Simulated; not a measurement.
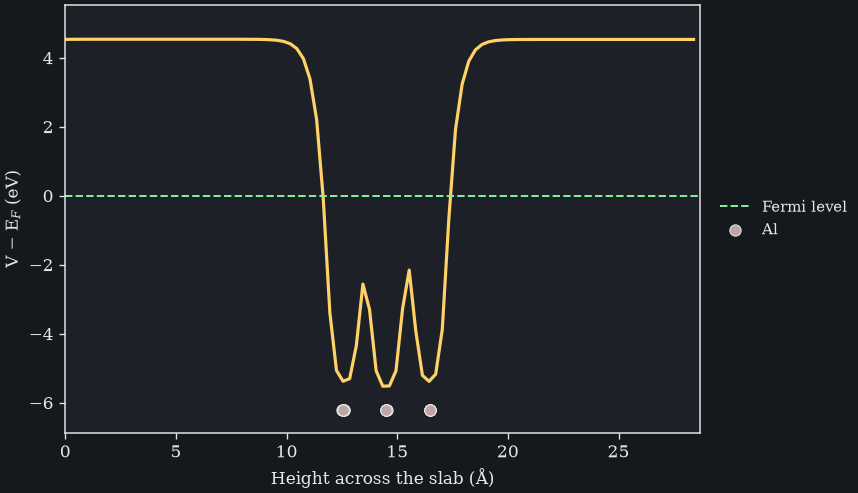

Plane-averaged electrostatic potential energy of an electron across the slab; circles at the bottom mark the heights of the atoms. System: Al (slab), 15 atoms in the cell. DFT PBE, scalar-relativistic, plane waves, PAW, no spin polarisation, 9×4×1 k mesh, 420 eV cutoff, Gaussian smearing of 0.1 eV.

The work function is 4.53 eV on the top face and 4.54 eV on the bottom face. The two vacuum levels nearly agree, so the slab has next to no dipole along its normal. The outermost atoms are 4.0 Å apart, which leaves 24.7 Å of vacuum in a cell 28.7 Å high.

The atoms aren't at rest in this cell (largest force 0.4 eV/Å), so the relaxed material can differ.

A run of the PBE single point behind this (15 atoms in its input) took 38 s of wall time on 4 threads of Arm Neoverse V1, with a peak memory of 1.8 GiB. The host was shared, and the program was a development build.
